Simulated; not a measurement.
```cif
data_structure
_symmetry_space_group_name_H-M 'P 1'
_symmetry_Int_Tables_number 1
_cell_length_a 8.0267
_cell_length_b 8.0267
_cell_length_c 20.0961
_cell_angle_alpha 90.000
_cell_angle_beta 90.000
_cell_angle_gamma 120.000
_cell_volume 1121.29
loop_
_atom_site_label
_atom_site_type_symbol
_atom_site_fract_x
_atom_site_fract_y
_atom_site_fract_z
_atom_site_occupancy
As1 As 0.50000 0.00000 0.39809 1
As2 As 0.50000 0.50000 0.39809 1
As3 As 0.00000 0.00000 0.39809 1
As4 As 0.00000 0.50000 0.39809 1
Ga1 Ga 0.16667 0.83333 0.43885 1
Ga2 Ga 0.16667 0.33333 0.43885 1
Ga3 Ga 0.66667 0.83333 0.43885 1
Ga4 Ga 0.66667 0.33333 0.43885 1
As5 As 0.66667 0.83333 0.57330 1
As6 As 0.66667 0.33333 0.57330 1
As7 As 0.16667 0.83333 0.57330 1
As8 As 0.16667 0.33333 0.57330 1
Ga5 Ga 0.33333 0.66667 0.60159 1
Ga6 Ga 0.33333 0.16667 0.60159 1
Ga7 Ga 0.83333 0.66667 0.60159 1
Ga8 Ga 0.83333 0.16667 0.60159 1
```

The calculation used DFT PBE+D3(BJ), scalar-relativistic, plane waves, PAW.

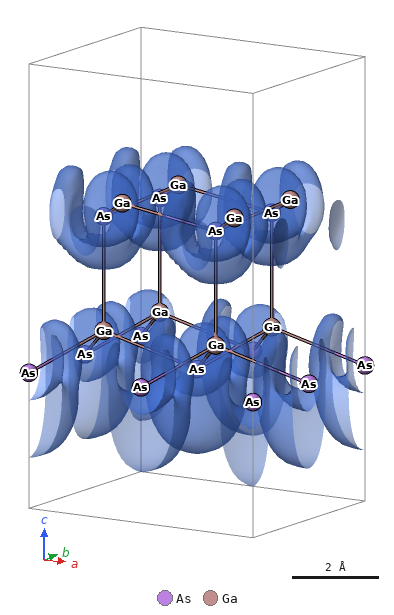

GaAs (slab). Isosurface of the ELF at 0.65 (blue), seen slightly off an axis. Core shells and regions of very low density are left out. Sticks mark near contacts.

Question: Describe the localisation domains.

Answer: The ELF exceeds this value in eight regions on As in which the atom's valence shell and bonds are merged, counted in one cell of 16 atoms. Counts are for one cell; the picture repeats the cell along the surface. Profiles from the grid: Ga–As (2.39 Å): the ELF peaks at about 0.75 between the atoms. Ga–As (2.46 Å): the ELF is about 0.70 at the midpoint.

Question: Metal or insulator at this level of theory?

Answer: It has no gap at the Fermi level at this level of theory.

A run of the PBE+D3(BJ) relaxation behind this (16 atoms in its input) took 44 s on 4 threads of Intel Xeon Platinum 8175M (Skylake/Cascade Lake), with a peak memory of 1.9 GiB. The command was `dft run input.yaml --threads 4 --pin off --max-ram 10240MiB --backend cpu --events-out ev --progress --plain --runs-dir out`. The host was shared with other jobs. The program was a development build.
